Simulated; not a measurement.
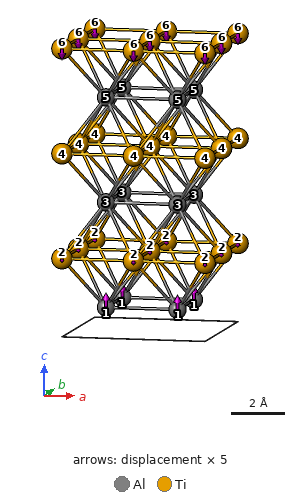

A relaxation of a slab of composition TiAl (cut from the P4/mmm phase). The starting structure is drawn; purple arrows show the displacements, 5 times their true length.

The picture is a ball-and-stick view of the 2 × 2 repeat of the cell, outlined in the plane, without the vacuum, seen slightly off an axis.

Case: (0 0 1) slab, atoms relaxed. The slab is the (0 0 1) face of TiAl.

Computed with an electronic-structure code, DFT PBE, scalar-relativistic, plane waves, PAW.

The input:
```yaml
crystal:
  lattice:
    - [2.8220914054, 0.0, 0.0]
    - [0.0, 2.8220914054, 0.0]
    - [0.0, 0.0, 25.1919128126]
  atoms:
    - { symbol: Al, position: [0.5, 0.5, 0.2977145902] }
    - { symbol: Ti, position: [0.0, 0.0, 0.3786287541] }
    - { symbol: Al, position: [0.5, 0.5, 0.459542918] }
    - { symbol: Ti, position: [0.0, 0.0, 0.540457082] }
    - { symbol: Al, position: [0.5, 0.5, 0.6213712459] }
    - { symbol: Ti, position: [0.0, 0.0, 0.7022854098] }
basis:
  ecutwfc: 420
kpoints:
  mp_grid: { grid: [12, 12, 1] }
hamiltonian:
  xc: pbe
scf:
  occupations: { method: gaussian, width: 0.1 }
output:
  forces: true
  eigenvalues: true
  write_density: true
  write_potential: true
  elf: true
  volumetric_format: npy
relax:
  adjacent_minimum: "off"
  f_tol: 0.02
  max_steps: 60
efield:
  axis: 3
  dipole_correction: true
  ramp_width: 0.04
```

Launched with:
```bash
dft run input.yaml --threads 1 --pin off --max-ram 2560MiB --backend cpu --events-out ev --progress --plain --runs-dir out
```

> Describe the change and its energy.

The energy falls by 54.3 meV per cell of the calculation in 3 geometry steps. Largest force component: 0.44 eV/Å at the start, 0.012 eV/Å at the end. The largest move relative to the structure's centre is that of Al1, 0.12 Å along the normal (+c). Largest moves by element: Al 0.12 Å, Ti 0.09 Å. The cell stays as it was. Near-neighbour distances that change, for instance: Al1–Ti2 2.853 → 2.744 Å, Al5–Ti6 2.853 → 2.782 Å, Ti2–Al3 2.853 → 2.884 Å, Al3–Ti4 2.853 → 2.844 Å. Cost: 2.7 min on 1 thread of Intel(R) Xeon(R) Processor @ 2.50GHz (Skylake/Cascade Lake), on a shared host, peak memory 0.49 GiB.
